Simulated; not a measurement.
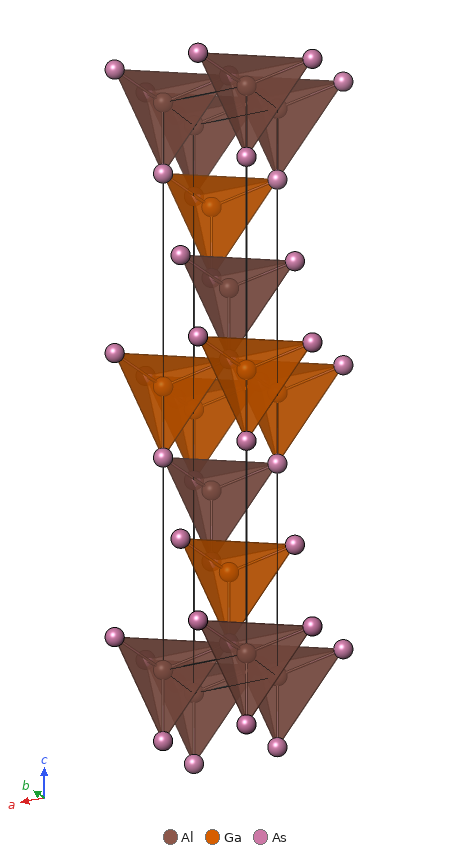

This polyhedral model is shown from a general direction. The conventional unit cell is outlined; an atom on or near a face, edge or corner is repeated at each equivalent position. A few atoms beyond the faces are included.

AlGaAs$_{2}$, space group R3m (No. 160), a = 4.01 Å, b = 4.01 Å, c = 19.65 Å, α = 90.00°, β = 90.00°, γ = 120.00°.

Theory: DFT r2SCAN, scalar-relativistic, plane waves, PAW. Numerical settings: plane-wave cutoff 500 eV, k-points about 0.15 Å⁻¹ apart, Gaussian smearing of 0.05 eV, no spin polarisation.

**Is the electronic structure metallic or gapped?**

A semiconductor at this level, with a gap of 1.34 eV on the k-mesh (the true edges may lie between mesh points, so the gap can be somewhat smaller).

**What is the pressure at this volume?**

The computed pressure is 0.0 GPa, close to zero.

Provenance: a structure listed in the Materials Project. Earlier steps of the study, as a rule a relaxation of our own, may have changed the cell and positions, so they can lie some per cent off the listed ones. The program was used for an electronic-structure calculation on it.

A run of the r2SCAN single point behind this (4 atoms in its input) took 68 s of wall time on one thread of Intel Xeon at 2.7 GHz, with a peak memory of 0.86 GiB. Command: `dft run input.yaml --threads 1 --pin off --max-ram 2560MiB --backend cpu --events-out ev --progress --plain --runs-dir out`. The host was shared, so the time is rough. The program was a development build.
